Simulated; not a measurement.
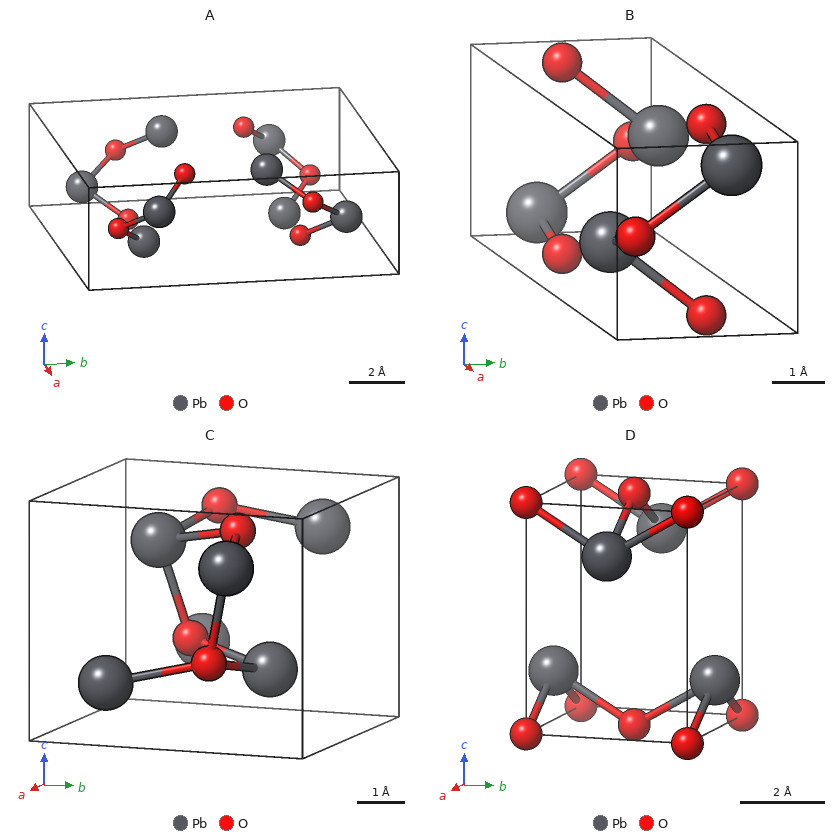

Four structures of PbO, each relaxed to rest (conventional cells in solid outline, small ones repeated, each panel with its own scale). Method: DFT PBE, scalar-relativistic, plane waves, PAW, without spin polarisation.

> What are the structures shown?

A: 16 atoms a cell on a body-centred tetragonal lattice, I-42d; B: 8 atoms a cell on a primitive orthorhombic lattice, Pnma; C: 8 atoms a cell on a primitive orthorhombic lattice, Pca2_1; D: 4 atoms a cell on a primitive tetragonal lattice, P4/nmm.

> Rank them by energy, lowest first.

D, then C (+16 meV/atom), B (+43 meV/atom) and A (+426 meV/atom), energies at zero smearing.

> Collect the results in a table.

| panel | structure | E − E(lowest) (meV/atom) | volume (Å³/atom) | gap (eV) |
| --- | --- | --- | --- | --- |
| D | P4/nmm | 0 | 23.0 | 1.80 |
| C | Pca2_1 | 16 | 23.4 | 2.35 |
| B | Pnma | 43 | 21.6 | 1.93 |
| A | I-42d | 426 | 33.2 | 1.78 |

Some of these may be structure types tried for this composition rather than known phases, and the most stable form need not be among them. Gaps are taken on the k-mesh or band path of each run.

Run times: 4 timed runs behind this (PBE cell relaxation; inputs of 4 to 8 atoms) needed 91 s to 17 min of wall time each, on 1 to 2 threads of Arm Neoverse V1. The hosts were shared, so the times are rough. The program was a development build.
